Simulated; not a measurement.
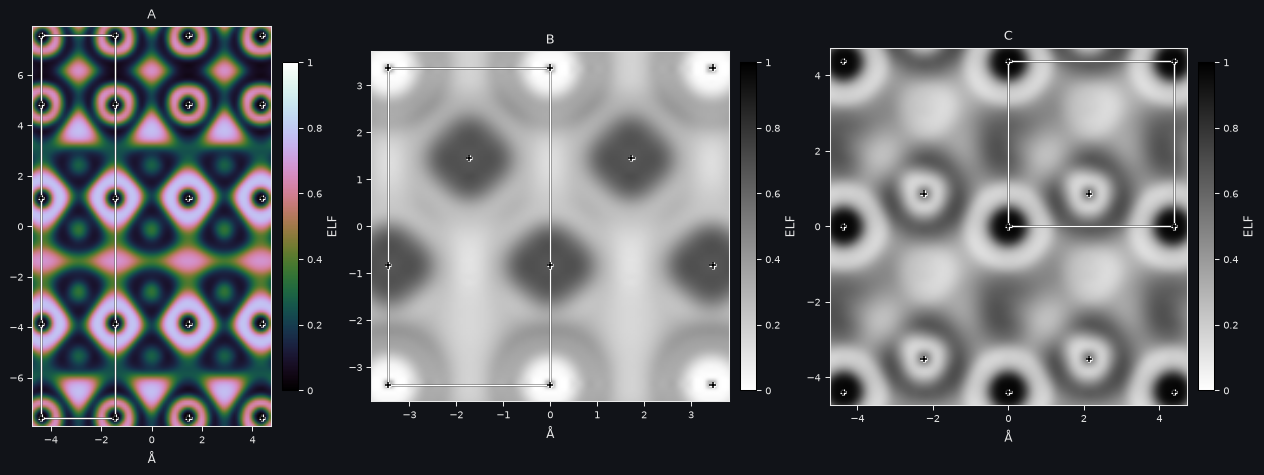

The electron localisation function of 3 systems, each on a plane through atoms (crosses mark nuclei in the plane).

Level of theory: DFT PBEsol, scalar-relativistic, plane waves, PAW.

System 1: GePt2, the (11̄0) plane of the conventional cell. Space group P-62m; a cell that goes back to a database of computed crystals (as listed there, or changed since), not necessarily the ambient phase.

System 2: CoSi, the (010) plane of the conventional cell. Space group P2₁3; computed without spin polarisation.

System 3: Ti3C2, the (100) plane of the conventional cell. Space group P6₃/mmc; a structure from a database of computed crystals, not necessarily the ambient phase; changed on purpose from its base cell (biaxial strain in the a-b plane, c and atoms relaxed: -4.0 %); computed pressure about 13 GPa in this cell; computed without spin polarisation.

```
CELL_PARAMETERS angstrom
2.92041 0.00000 0.00000
-1.46020 2.52915 0.00000
0.00000 0.00000 15.17108
ATOMIC_POSITIONS crystal
Ti 0.33333 0.66667 0.84058
Ti 0.66667 0.33333 0.34058
Ti 0.66667 0.33333 0.15942
Ti 0.33333 0.66667 0.65942
Ti 0.00000 0.00000 0.00000
Ti 0.00000 0.00000 0.50000
C 0.66667 0.33333 0.91401
C 0.33333 0.66667 0.41401
C 0.66667 0.33333 0.58599
C 0.33333 0.66667 0.08599
```

**Match each panel to its system.**

Panel A is system 3, Ti3C2: the plane holds Ti and C. Ti–Ti (2.75 Å): the ELF is about 0.05 at the midpoint (no shared electron pair shows on this line). Panel B is system 1, GePt2: the plane holds Ge and Pt. Ge–Pt (2.55 Å): the ELF is about 0.40 at the midpoint. Panel C is system 2, CoSi: the plane holds Co and Si. Co–Si (2.31 Å): the ELF peaks at about 0.65 in the valence shell of Si, 0.9 Å from its nucleus, and is about 0.45 at the midpoint.

Wall times: PBEsol single point (9 atoms), 30 s; PBEsol cell relaxation (2 runs, 8 to 10 atoms), 43 to 59 s each. They ran on 2 threads of various Intel Xeon processors. Launch command: `dft run input.yaml --threads 2 --pin off --max-ram 5120MiB --backend cpu --events-out ev --progress --plain --runs-dir out`. This isn't a like-for-like benchmark. The hosts were shared, and the program was a development build.
